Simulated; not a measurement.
```yaml
crystal:
  lattice:
    - [3.33844, 0.00000, 0.00000]
    - [0.00000, 3.33844, 0.00000]
    - [0.00000, 0.00000, 26.68454]
  atoms:
    - { symbol: Hg, position: [0.50000, 0.50000, 0.28106] }
    - { symbol: Li, position: [0.00000, 0.00000, 0.34362] }
    - { symbol: Hg, position: [0.50000, 0.50000, 0.40617] }
    - { symbol: Li, position: [0.00000, 0.00000, 0.46872] }
    - { symbol: Hg, position: [0.50000, 0.50000, 0.53128] }
    - { symbol: Li, position: [0.00000, 0.00000, 0.59383] }
    - { symbol: Hg, position: [0.50000, 0.50000, 0.65638] }
    - { symbol: Li, position: [0.00000, 0.00000, 0.71894] }
```

These are results of DFT PBE, scalar-relativistic, plane waves, PAW, not measurements.

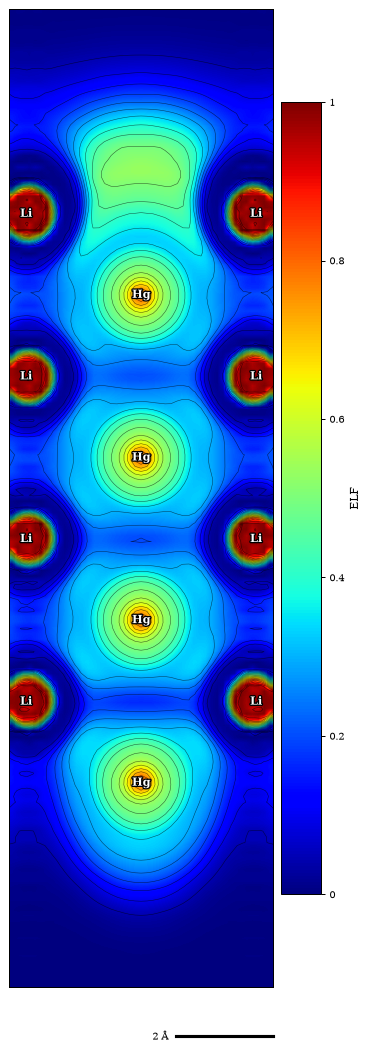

LiHg (slab). ELF on the (110) plane of the calculation cell, a cut from vacuum to vacuum.

Question: Read the bonding off the picture.

Answer: The plane passes through Hg and Li nuclei.
Li–Hg (2.89 Å): the ELF is about 0.30 at the midpoint.
The features right at Hg and Li lie inside the PAW spheres, where the map follows smoothed inner orbitals and isn't to be read closely.

Question: Does the calculation make it a metal, or give it a gap?

Answer: It has no gap at the Fermi level at this level of theory.

Cost: the PBE single point behind this (8 atoms in its input) took 20 s of wall time on 2 threads of Arm Neoverse V1, with a peak memory of 0.62 GiB. Launch command: `dft run input.yaml --threads 2 --pin off --max-ram 5632MiB --backend cpu --events-out ev --progress --plain --runs-dir out`. The host was shared, so the time is rough. The program was a development build.
